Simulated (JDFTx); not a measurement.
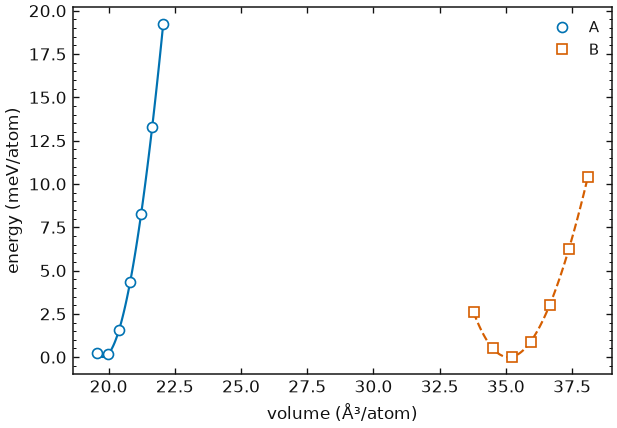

The figure compares two calculations of the energy against volume, each curve from its own zero. The first is for LiBr, space group Fm-3m (No. 225).

The cell holds 2 atoms.

Calculation (JDFTx 1.7.0 (patched build)): plane-wave DFT, no spin polarisation; energies at scaled volumes of the given cell, shape and fractions fixed, counted from the fit's minimum, third-order Birch-Murnaghan fit. Level: PBEsol.

- k mesh: 8×8×8
- occupations: Fermi–Dirac
- smearing width: 0.05 eV
- potentials: PseudoDojo SR PBEsol 0.4.1 standard
- wave cutoff: 1007 eV
- density cutoff: 8055 eV

In the second, Li is replaced by K on all its sites, which gives KBr in the same structure. The second calculation uses k mesh 7×7×7.

Q: Which of A and B is the second calculation, and what did the change do?

A: B. The equilibrium volume rises from 19.79 to 35.11 Å³/atom (+77 %) and the bulk modulus falls from 28.8 to 15.4 GPa (−47 %).

V0 and the bulk modulus come from third-order Birch–Murnaghan fits.
